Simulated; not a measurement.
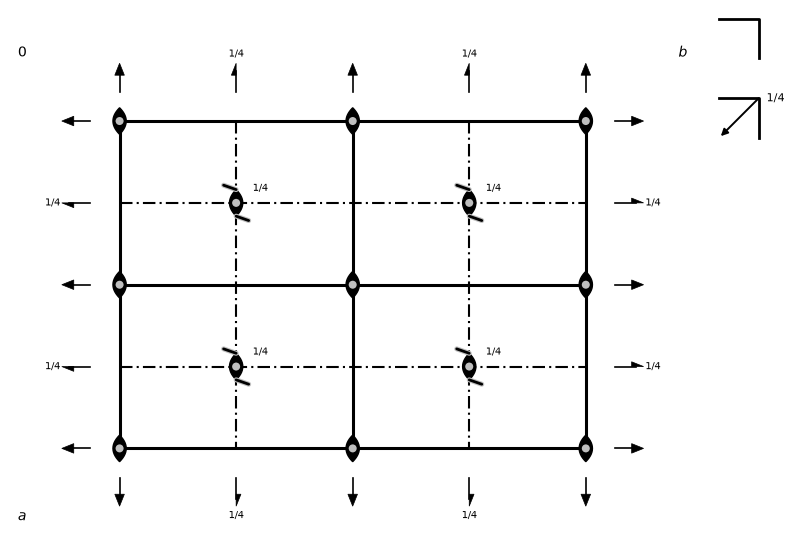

Symmetry elements of a space group, projected down c, computed from the operations of a computed or model structure of composition RbO.

Symbols follow the International Tables: origin at the upper left, the third axis towards the viewer; heavy, dashed, dotted, dash-dotted and dash-dot-dot lines are mirror, in-plane glide, out-of-plane glide, diagonal (n; with arrows d) and double (e) glide planes seen edge on; arrows at the rim are 2 (full head) and 2₁ (half head) axes in the plane; the corner sign is a plane parallel to the page; fractions are heights. Handed screw axes carry their printed symbol instead of tails.

Which space group is it?

Immm, No. 71; body-centred orthorhombic, point group mmm, 16 general positions a cell.

List the elements shown.

2₁ axes along c at (1/4, 1/4), (1/4, 3/4), (3/4, 1/4), (3/4, 3/4); 2 axes along c at (0, 0), (0, 1/2), (1/2, 0), (1/2, 1/2); inversion centres at (0, 0), (0, 1/2), (1/4, 1/4; c height 1/4), (1/4, 3/4; c height 1/4), (1/2, 0), (1/2, 1/2), (3/4, 1/4; c height 1/4), (3/4, 3/4; c height 1/4); mirror planes normal to a, at x = 0, 1/2; n glide planes normal to a, at x = 1/4, 3/4; mirror planes normal to b, at y = 0, 1/2; n glide planes normal to b, at y = 1/4, 3/4; a mirror plane normal to c at height 0; an n glide plane normal to c at height 1/4; 2 axes along a at height 0; 2 axes along b at height 0; 2₁ axes along a at height 1/4; 2₁ axes along b at height 1/4. Heights repeat every half period; positions are (a, b) fractions, modulo 1.

Write the general positions (in any order).

For each centring vector (0, 0, 0), (1/2, 1/2, 1/2):
x, y, z
−x, −y, −z
−x, −y, z
x, y, −z
x, −y, −z
−x, y, z
−x, y, −z
x, −y, z

Timing: the PBEsol single point behind this (16 atoms in its input) took 5 s of wall time on 4 threads (processor not recorded). The command was `dft run input.yaml --threads 4 --pin off --max-ram 5120MiB --backend cpu --events-out ev --progress --plain --runs-dir out`. The program was a development build.
